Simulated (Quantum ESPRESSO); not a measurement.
**Energy of AlCo along an even scaling of the cell**

System: AlCo (2 atoms in the cell).
Method: Kohn-Sham DFT of a periodic cell, PBEsol, GBRV 1.5 PBEsol, spin-polarised (Quantum ESPRESSO 7.5).

The 7 runs differ only in the geometry, by an even scaling of the cell at fixed fractional positions. The structure derives from a Materials Project entry.

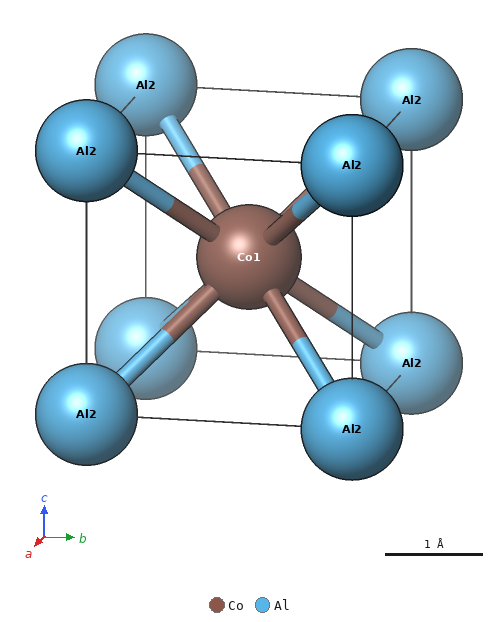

Figure 1. The structure of run 4 (ball-and-stick view of the cell of the calculation, seen slightly off an axis; atoms are numbered from 1 in the order of the input). An atom can appear more than once, as a periodic image.

### Input file of run 4
```
&CONTROL
  calculation = 'scf'
  prefix = 'pwscf'
  outdir = './tmp'
  pseudo_dir = './pseudo'
  tprnfor = .true.
  tstress = .true.
  disk_io = 'low'
/
&SYSTEM
  ibrav = 0
  nat = 2
  ntyp = 2
  ecutwfc = 56
  ecutrho = 448
  nbnd = 19
  occupations = 'smearing'
  smearing = 'fd'
  degauss = 0.00367493
  nspin = 2
  starting_magnetization(1) = 0.1176
  starting_magnetization(2) = 0
/
&ELECTRONS
  conv_thr = 4d-10
  electron_maxstep = 120
  mixing_beta = 0.3
/
ATOMIC_SPECIES
Co    58.9332 co_pbesol_v1.2.uspp.F.UPF
Al    26.9815 al_pbesol_v1.uspp.F.UPF
CELL_PARAMETERS angstrom
   2.8194032100    0.0000000000    0.0000000000
   0.0000000000    2.8194032100    0.0000000000
   0.0000000000    0.0000000000    2.8194032100
ATOMIC_POSITIONS crystal
Co     0.5000000000    0.5000000000    0.5000000000
Al     0.0000000000    0.0000000000    0.0000000000
K_POINTS automatic
9 9 9 0 0 0
```

### File pp_density.in of run 4
```
&INPUTPP
  prefix = 'pwscf'
  outdir = './tmp'
  filplot = 'density.dat'
  plot_num = 0
/
&PLOT
  nfile = 1
  filepp(1) = 'density.dat'
  iflag = 3
  output_format = 6
  fileout = 'density.cube'
/
```

### File pp_potential.in of run 4
```
&INPUTPP
  prefix = 'pwscf'
  outdir = './tmp'
  filplot = 'potential.dat'
  plot_num = 11
/
&PLOT
  nfile = 1
  filepp(1) = 'potential.dat'
  iflag = 3
  output_format = 6
  fileout = 'potential.cube'
/
```

### File pp_spin.in of run 4
```
&INPUTPP
  prefix = 'pwscf'
  outdir = './tmp'
  filplot = 'spin.dat'
  plot_num = 6
/
&PLOT
  nfile = 1
  filepp(1) = 'spin.dat'
  iflag = 3
  output_format = 6
  fileout = 'spin.cube'
/
```

Command:
```bash
OMP_NUM_THREADS=1 mpirun -n 2 pw.x -nk 2 -in pw.in > pw.out
OMP_NUM_THREADS=1 mpirun -n 1 pp.x -in pp_density.in > pp_density.out
OMP_NUM_THREADS=1 mpirun -n 1 pp.x -in pp_potential.in > pp_potential.out
OMP_NUM_THREADS=1 mpirun -n 1 pp.x -in pp_spin.in > pp_spin.out
```

Run 3 has the same physical settings and fractional positions; its lattice vectors (Å) are:
```
   2.800480    0.000000    0.000000
   0.000000    2.800480    0.000000
   0.000000    0.000000    2.800480
```

### Results, with one run withheld

```csv
run,volume per atom (Å³),"free energy per atom, from the lowest run given (meV)",pressure (GPa)
1,10.533,29.72,14.34
2,10.758,13.24,9.20
3,10.982,?,?
4,11.206,0.00,0.48
5,11.430,1.94,−3.30
6,11.654,8.83,−6.64
7,11.878,20.18,−9.66
```

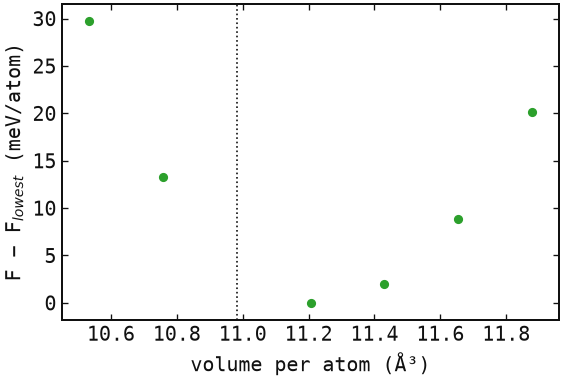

Figure 2. Free energy per atom of the runs given; the dotted line marks run 3.

Estimate the energy of run 3 from the others.

A cubic polynomial in V^(−2/3) (the Birch–Murnaghan form), fitted to the 6 runs given, misses them by at most 0.01 meV per atom. With x = V^(−2/3) − 0.19945 Å⁻², it reads F = −0.032185 + 84.388 x + 3.8563e+05 x² + 1.3222e+05 x³ (meV per atom). At run 3 it gives 3.58 meV per atom, and the run itself gives 3.57. The slope of the fit gives a pressure −dF/dV of 4.65 GPa there, and the run prints 4.61 GPa. The fit has its minimum at 11.236 Å³ per atom, where V d²F/dV² gives 194 GPa: the bulk modulus at this level, since symmetry fixes the shape and the positions.

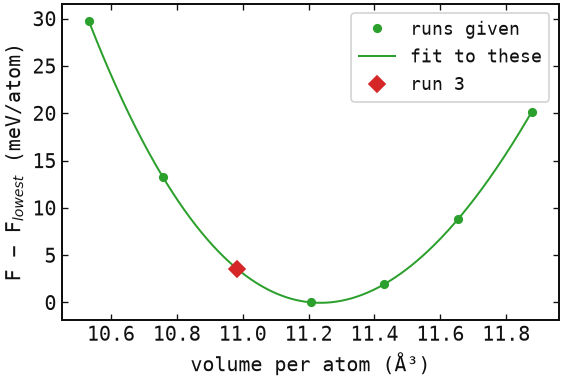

Figure 3. The fit and the withheld run.

### Some lines of the output (run 3)
```
[...]
     total energy              =    -305.02395612 Ry
     total energy              =    -305.02311831 Ry
     total energy              =    -305.02503980 Ry
     total energy              =    -305.01632225 Ry
     total energy              =    -305.02520943 Ry
     total energy              =    -305.02526788 Ry
     total energy              =    -305.02526804 Ry
     total energy              =    -305.02526854 Ry
     total energy              =    -305.02526856 Ry
     the Fermi energy is    15.1424 ev
!    total energy              =    -305.02526856 Ry
     The total energy is F=E-TS. E is the sum of the following terms:
     Computing stress (Cartesian axis) and pressure
          total   stress  (Ry/bohr**3)                   (kbar)     P=       46.06
```

Cost: 7 timed runs behind this (PBEsol single point; inputs of 2 atoms) took 13 to 19 s of wall time each (median 14 s), on 2 MPI ranks of Arm Neoverse V2 or Intel Xeon 6975P-C (Granite Rapids). The hosts were shared with other jobs.
